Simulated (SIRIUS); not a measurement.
# Energy of BaTiO₃ along an even scaling of the cell

System: BaTiO₃ (5 atoms in the cell).
Method: Kohn-Sham DFT of a periodic cell, PBEsol, dojo-sr-pbesol-0.4.1-standard, no spin polarisation (SIRIUS 7.12.0).

The 7 runs differ only in the geometry, by an even scaling of the cell at fixed fractional positions. The structure derives from an entry of the Crystallography Open Database.

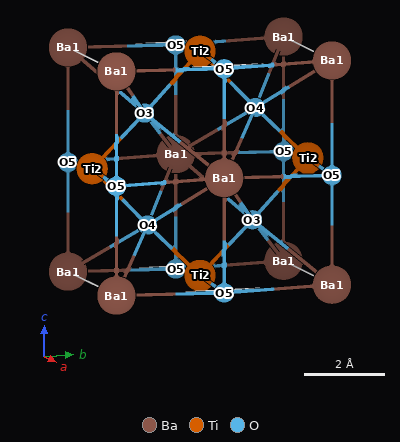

Figure 1. The structure of run 4 (ball-and-stick view of the cell 2 times as large as that of the calculation, set on its symmetry axes, seen slightly off an axis; atoms are numbered from 1 in the order of the input). An atom can appear more than once, as a periodic image.

## Input of run 4
```
{
  "control": {
    "processing_unit": "cpu",
    "verbosity": 2,
    "num_bands_to_print": 29,
    "print_forces": true,
    "print_stress": true
  },
  "parameters": {
    "electronic_structure_method": "pseudopotential",
    "xc_functionals": ["XC_GGA_X_PBE_SOL", "XC_GGA_C_PBE_SOL"],
    "gk_cutoff": 9.2,
    "pw_cutoff": 18.4,
    "ngridk": [7, 7, 7],
    "shiftk": [0, 0, 0],
    "smearing": "fermi_dirac",
    "smearing_width": 0.0018374661,
    "num_bands": 29,
    "num_mag_dims": 0,
    "num_dft_iter": 100,
    "energy_tol": 1e-08,
    "density_tol": 1e-06
  },
  "iterative_solver": {
    "type": "davidson",
    "min_tolerance": 1e-10
  },
  "mixer": {
    "type": "anderson",
    "beta": 0.7,
    "max_history": 8
  },
  "settings": {
    "tol_ne": 1e-10,
    "pseudo_grid_cutoff": 6.5
  },
  "unit_cell": {
    "lattice_vectors": [
      [7.531503469696, 0.0, 0.0],
      [0.0, 5.360964042951, 5.376554283479],
      [0.0, -5.360964042951, 5.376554283479]
    ],
    "atom_coordinate_units": "lattice",
    "atom_types": ["Ba", "Ti", "O"],
    "atom_files": {
      "O": "O.json",
      "Ti": "Ti.json",
      "Ba": "Ba.json"
    },
    "atoms": {
      "Ba": [
        [0.0, 0.0, 0.0]
      ],
      "Ti": [
        [0.5, 0.5124, 0.5124]
      ],
      "O": [
        [0.5, 0.99184, 0.50524],
        [0.5, 0.50524, 0.99184],
        [0.0, 0.4874, 0.4874]
      ]
    }
  }
}
```

Command:
```bash
upf_to_json O.upf
upf_to_json Ti.upf
upf_to_json Ba.upf
OMP_NUM_THREADS=4 sirius.scf --input=sirius.json --output=out.json --task=0
```

Lattice vectors (Å) and fractional positions of run 4:
```
   3.985500    0.000000    0.000000
   0.000000    2.836900    2.845150
   0.000000   -2.836900    2.845150
Ba  0.000000  0.000000  0.000000
Ti  0.500000  0.512400  0.512400
O   0.500000  0.991840  0.505240
O   0.500000  0.505240  0.991840
O   0.000000  0.487400  0.487400
```

Run 6 differs from it as follows:
```diff
-      [7.531503469696, 0.0, 0.0],
-      [0.0, 5.360964042951, 5.376554283479],
-      [0.0, -5.360964042951, 5.376554283479]
+      [7.630613565179, 0.0, 0.0],
+      [0.0, 5.431511133662, 5.447306532496],
+      [0.0, -5.431511133662, 5.447306532496]
```

## Results, with one run withheld

| run | volume per atom (Å³) | free energy per atom, from the lowest run given (meV) | pressure (GPa) | gap on the mesh (eV) |
| --- | --- | --- | --- | --- |
| 1 | 12.095 | 11.98 | 7.91 | 2.06 |
| 2 | 12.353 | 2.73 | 3.62 | 2.02 |
| 3 | 12.610 | 0.00 | −0.21 | 1.97 |
| 4 | 12.867 | 3.09 | −3.63 | 1.93 |
| 5 | 13.125 | 11.37 | −6.69 | 1.89 |
| 6 | 13.382 | ? | ? | ? |
| 7 | 13.639 | 41.39 | −11.86 | 1.80 |

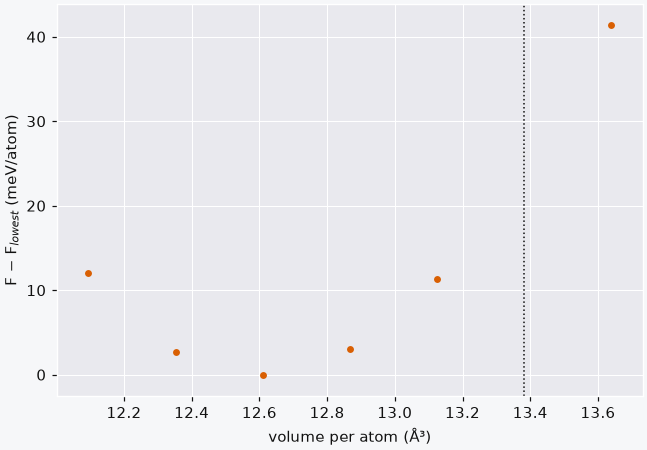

Figure 2. Free energy per atom of the runs given; the dotted line marks run 6.

What should run 6 give?

A cubic polynomial in V^(−2/3) (the Birch–Murnaghan form), fitted to the 6 runs given, misses them by at most 0.01 meV per atom. With x = V^(−2/3) − 0.18309 Å⁻², it reads F = 1.1974 − 1483.7 x + 4.586e+05 x² + 5.2552e+05 x³ (meV per atom). At run 6 it gives 24.30 meV per atom, and the run itself gives 24.31. The slope of the fit gives a pressure −dF/dV of −9.40 GPa there, and the run prints −9.42 GPa. The fit has its minimum at 12.598 Å³ per atom, where V d²F/dV² gives 178 GPa. Cell shape and fractional positions are held, so this is the stiffness under even scaling; the relaxed bulk modulus wasn't computed. The gap on the mesh goes, without turning, from 2.06 eV in run 1 to 1.80 eV in run 7; run 6 has 1.85 eV. These are gaps of this functional on this mesh, which can miss the band edges; they aren't the measured gap.

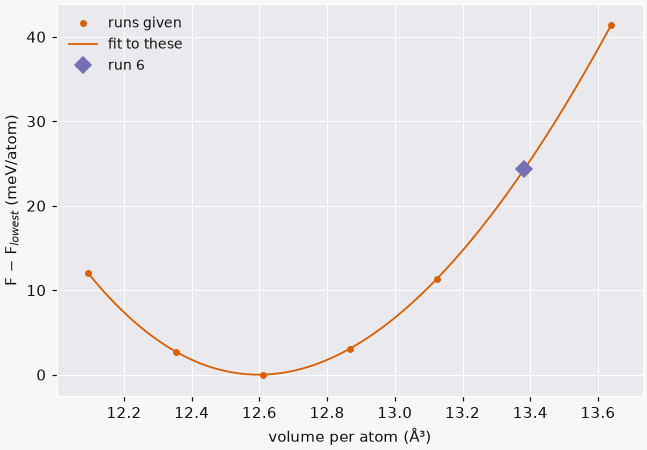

Figure 3. The fit and the withheld run.

## Some lines of the output (run 6)
```
[...]
[find] band gap (eV)                  :       1.84617434
[find] Efermi                         :       0.38865323
[find] Total energy                   :    -137.18943777 (Ha),    -274.37887553 (Ry)
[find] Free energy (E-TS)             :    -137.18943777 (Ha),    -274.37887553 (Ry)
[find] band gap (eV)                  :       1.84618789
[find] Efermi                         :       0.38865256
[find] band gap (eV)                  :       1.84617425
[find] Efermi                         :       0.38865219
[find] Total energy                   :    -137.18943777 (Ha),    -274.37887554 (Ry)
[find] Free energy (E-TS)             :    -137.18943777 (Ha),    -274.37887554 (Ry)
[find] band gap (eV)                  :       1.84617436
[find] Efermi                         :       0.38865138
[find] band gap (eV)                  :       1.84617921
[find] Efermi                         :       0.38865129
```

Time and hardware: 7 timed runs behind this (PBEsol single point; inputs of 5 atoms) took 1.7 to 2.1 min of wall time each (median 1.8 min), on 4 threads of Intel Xeon Platinum 8259CL (Skylake/Cascade Lake). The hosts were shared with other jobs, which can slow a run.
